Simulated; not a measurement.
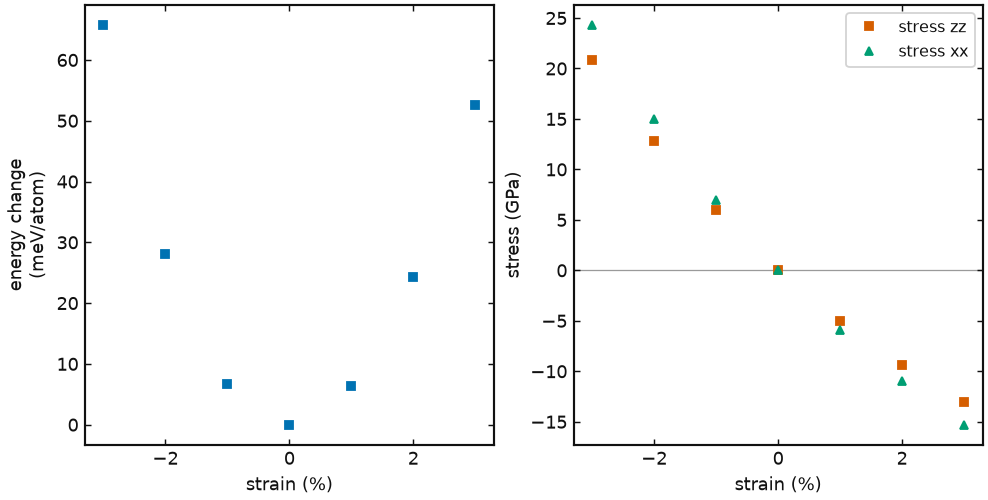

Computed with an electronic-structure code: energy, stress and cell of a relaxed crystal along a series of strains, atoms and what the cell freedom names relaxed within the symmetry; stress is positive in compression; plane waves with PAW datasets, Γ-centred k mesh; energies extrapolated to zero smearing. Level: PBEsol, no spin polarisation.

- wave cutoff: 420 eV
- k mesh: 12×12×8
- occupations: Gaussian
- smearing width: 0.1 eV
- strain kind: isotropic
- cell freedom: cell held, all vectors scaled

Cell as given: a = 3.972 Å, b = 3.972 Å, c = 5.014 Å, α = 90.00°, β = 90.00°, γ = 120.00°; 6 atoms.

**Figure.** Energy change, stress zz and stress xx against strain for Ni₂Ge, space group P6_3/mmc (No. 194).

The stress yy equals the stress xx.

The energy rises on both sides of the starting structure, which is therefore the lowest of these points. The energy change is 65.72 meV/atom at strain −3 % and 52.56 meV/atom at 3 %; the lowest computed point is at strain 0 % (0.00 meV/atom). The stress zz falls from 20.80 GPa at strain −3 % to −13.02 GPa at 3 %, and changes sign near 0 %. The stress xx falls from 24.29 GPa at strain −3 % to −15.29 GPa at 3 %, and changes sign near 0 %. The solid is metallic at every point.

Note: no spin polarisation, a magnetic state may lie lower.

Input of one of the runs behind the figure:
```
crystal:
  lattice:
    - [3.9719628402, 0.0, 0.0]
    - [-1.9859814201, 3.4398207225, 0.0]
    - [0.0, 0.0, 5.0140594291]
  atoms:
    - { symbol: Ni, position: [0.6666666667, 0.3333333333, 0.25] }
    - { symbol: Ni, position: [0.3333333333, 0.6666666667, 0.75] }
    - { symbol: Ni, position: [0.0, 0.0, 0.0] }
    - { symbol: Ni, position: [0.0, 0.0, 0.5] }
    - { symbol: Ge, position: [0.6666666667, 0.3333333333, 0.75] }
    - { symbol: Ge, position: [0.3333333333, 0.6666666667, 0.25] }
basis:
  ecutwfc: 420
kpoints:
  mp_grid: { grid: [12, 12, 8] }
hamiltonian:
  xc: pbesol
scf:
  occupations: { method: gaussian, width: 0.1 }
output:
  forces: true
  stress: true
  eigenvalues: true
```

Launched with:
```bash
dft run input.yaml --threads 1 --pin off --max-ram 2560MiB --backend cpu --events-out ev --progress --plain --runs-dir out
```

Time and hardware: 7 timed runs behind this (PBEsol single point; inputs of 6 atoms) took 19 to 34 s of wall time each (median 20 s), on one thread of Arm Neoverse V2. The hosts were shared with other jobs. The program was a development build.
